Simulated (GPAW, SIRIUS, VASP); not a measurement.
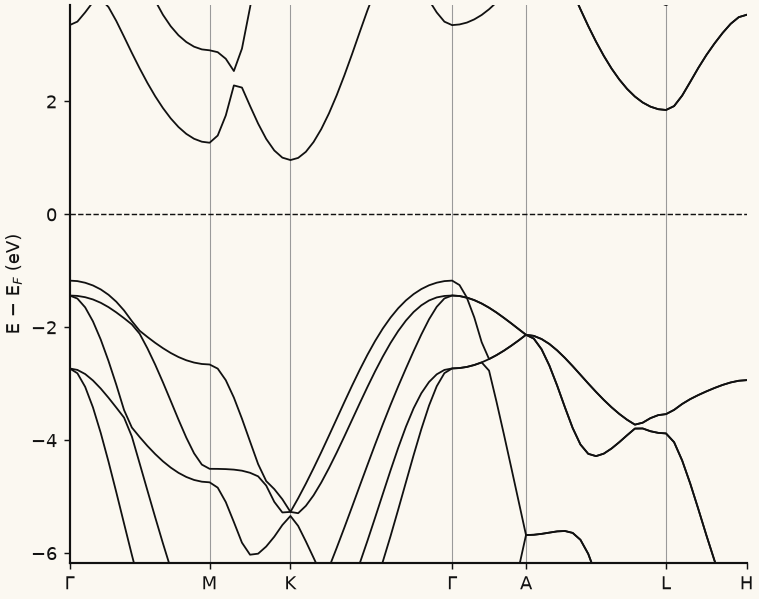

Band structure. Energies are counted from the Fermi level. The path runs straight from each named point to the next.

> Which system does the plot belong to?
A. CdI2-type SnSe2, space group P-3m1, 3 atoms in the cell (a = 3.811 Å, c = 6.136 Å (hexagonal axes)); TPSS+SOC
B. diamond-type Si, space group Fd-3m, 2 atoms in the primitive cell (cubic a = 5.427 Å); PBE
C. wurtzite SiC, space group P6_3mc (No. 186), 4 atoms in the cell (a = 3.076 Å, c = 5.048 Å (hexagonal axes)); PBEsol

C. The bands leave a gap. The gap along this path is 2.13 eV and indirect, from the valence-band top at Γ to the conduction-band bottom at K; the smallest direct gap is 3.93 eV, at M. The top valence level at Γ is a single band, not degenerate (spin aside). The direct gaps are 6.23 eV at K, 6.47 eV at H and 4.53 eV at Γ. A hexagonal (primitive) lattice: the path Γ–M–K–Γ–A–L–H runs through the special points of its Brillouin zone.

Computed with SIRIUS 7.12.0: PBEsol, PseudoDojo 0.4.1 PBE standard (scalar relativistic), no spin polarisation, no spin-orbit coupling, 4×4×2 k mesh, 1127 eV cutoff.

The k mesh is coarse (spacing up to 0.62 Å⁻¹), so the values aren't converged. The potentials were made for another functional. LDA, GGA and most meta-GGA functionals understate gaps.

Wall-clock: TPSS band structure in GPAW (3 atoms), 2.3 min on one thread of AMD EPYC 9R14 (Zen 4). The hosts were shared with other jobs, which can slow a run.
